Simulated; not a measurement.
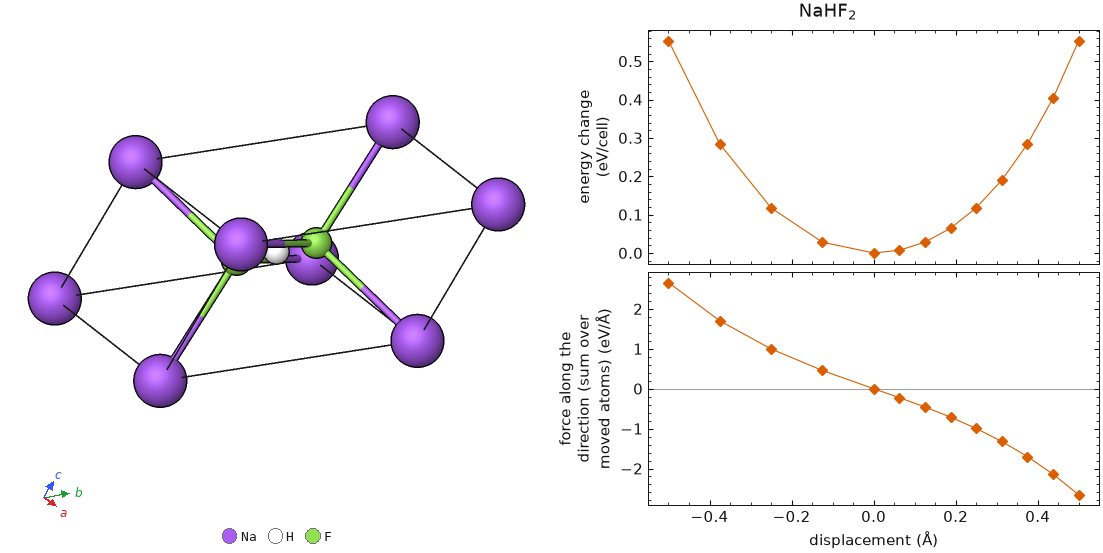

The plot gives the computed energy change and force along the direction (sum over moved atoms) against displacement for NaHF₂, space group R-3m (No. 166). The cell is drawn beside the plot.

Starting cell:
```
CELL_PARAMETERS angstrom
1.72845 0.99792 4.63887
-1.72845 0.99792 4.63887
0.00000 -1.99584 4.63887
ATOMIC_POSITIONS crystal
Na 0.00000 0.00000 0.00000
H 0.50000 0.50000 0.50000
F 0.41000 0.41000 0.41000
F 0.59000 0.59000 0.59000
```

Calculation: all atoms of one element of a crystal moved along a line, all else fixed, by plane-wave density functional theory with PAW datasets, free energies less that of the undisturbed cell; scalar-relativistic. Level: PBEsol, no spin polarisation.

| setting | value |
| --- | --- |
| wave cutoff | 420 eV |
| k mesh | 12×12×12 |
| occupations | Gaussian |
| smearing width | 0.05 eV |
| k shift | (0, 0, 0) (mesh steps) |
| start | as given |
| moved element | Na |
| direction | (0.7071, 0.7071, 0) (Cartesian unit vector) |

The points at displacement −0.375, −0.125, 0.25 and 0.5 follow from computed ones by symmetry.

Is the starting structure at a minimum along this coordinate?

Answer. Yes: the energy rises on both sides of the starting structure, which is therefore a minimum along this path.

Read off the course of the force along the direction (sum over moved atoms).

Answer. It falls from 2.66 eV/Å at displacement −0.5000 Å to −2.66 eV/Å at 0.5000 Å, and changes sign near 0.00 Å.

What does the calculation give for the harmonic force constant k (E = k x²/2 near the start)?

Answer. 3.55 eV/Å².

Limits of the calculation: reference crystal is not relaxed.

Cost: 9 of the runs behind this (PBEsol single point; inputs of 4 atoms) took 6 to 70 s of wall time each (median 47 s), on one thread of Arm Neoverse V1. Launch command: `dft run input.yaml --threads 1 --pin off --max-ram 2560MiB --backend cpu --events-out ev --progress --plain --runs-dir out`. The hosts were shared with other jobs. The program was a development build.
